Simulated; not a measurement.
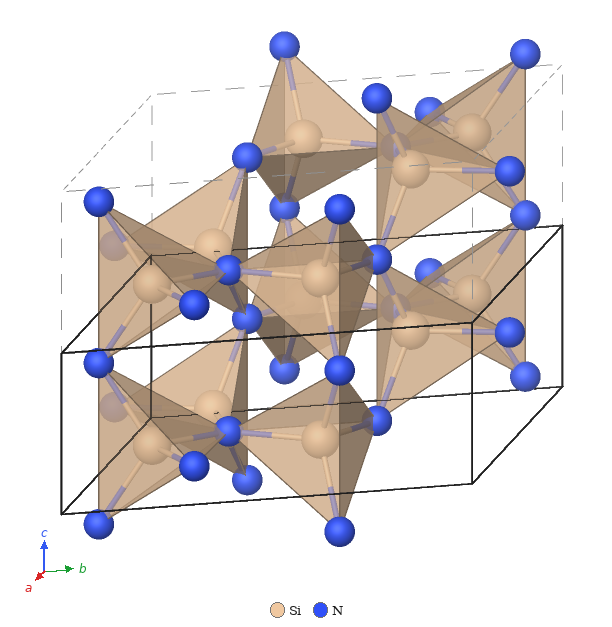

Polyhedral drawing of the structure, looking slightly off an axis. Shown are 1×1×2 repeats of the conventional unit cell, one of them outlined in solid lines. A few atoms beyond the faces are included.

Si3N4, space group P6_3/m (No. 176), a = 7.37 Å, b = 7.37 Å, c = 2.83 Å, α = 90.00°, β = 90.00°, γ = 120.00°.

Setup: DFT PBE+D3(BJ), scalar-relativistic, plane waves, PAW; a basis cut at 420 eV, a 6×6×8 k-point grid, Gaussian smearing of 0.02 eV, no spin polarisation.

Question: Classify it as metallic or gapped, with the value.

Answer: An insulator at this level, with a gap of 4.61 eV on the k-mesh (the true edges may lie between mesh points, so the gap can be somewhat smaller).

Origin of the cell: a structure based on an entry of the Crystallography Open Database. It was relaxed at fixed volume with the program, DFT PBE+D3(BJ), scalar-relativistic, plane waves, PAW.

At this level of theory the run's own cell isn't at rest (compressed, at 27 GPa), so its distances can differ from those at equilibrium, the more so the softer the solid.

Cost: the PBE+D3(BJ) fixed-volume relaxation behind this (14 atoms in its input) took 48 s of wall time on 4 threads of Intel Xeon at 2.5 GHz (Skylake/Cascade Lake), with a peak memory of 0.63 GiB. The host was shared, and the program was a development build.
